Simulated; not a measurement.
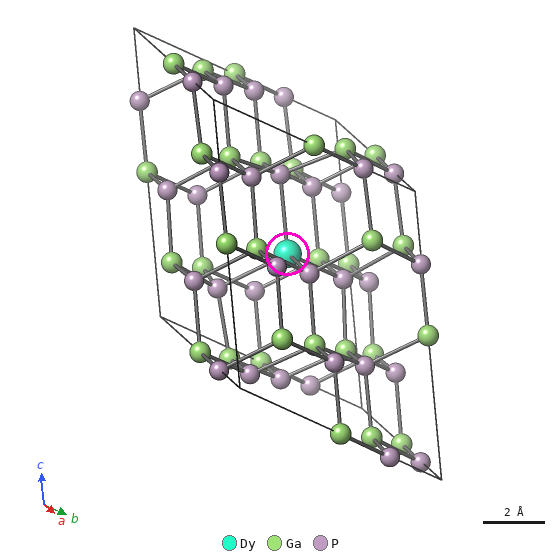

This ball-and-stick model is shown slightly off an axis. The wireframe shows the supercell. The host is GaP, in a cell of 32 sites, and the cell carries a charge of -1. A ring marks the defect's site.

Spot the defect.

Dysprosium on a gallium site (a substitutional impurity). It is bonded to four P in a tetrahedral arrangement at about 2.6 Å.

The atoms were relaxed in the host's cell with the program, DFT PBE+U, scalar-relativistic, plane waves, PAW.

The PBE+U relaxation behind this (32 atoms in its input) took 3.3 min (wall time) on 8 threads of Intel Xeon at 2.7 GHz, with a peak memory of 4.4 GiB. The machine was shared with other jobs. The program was a development build.
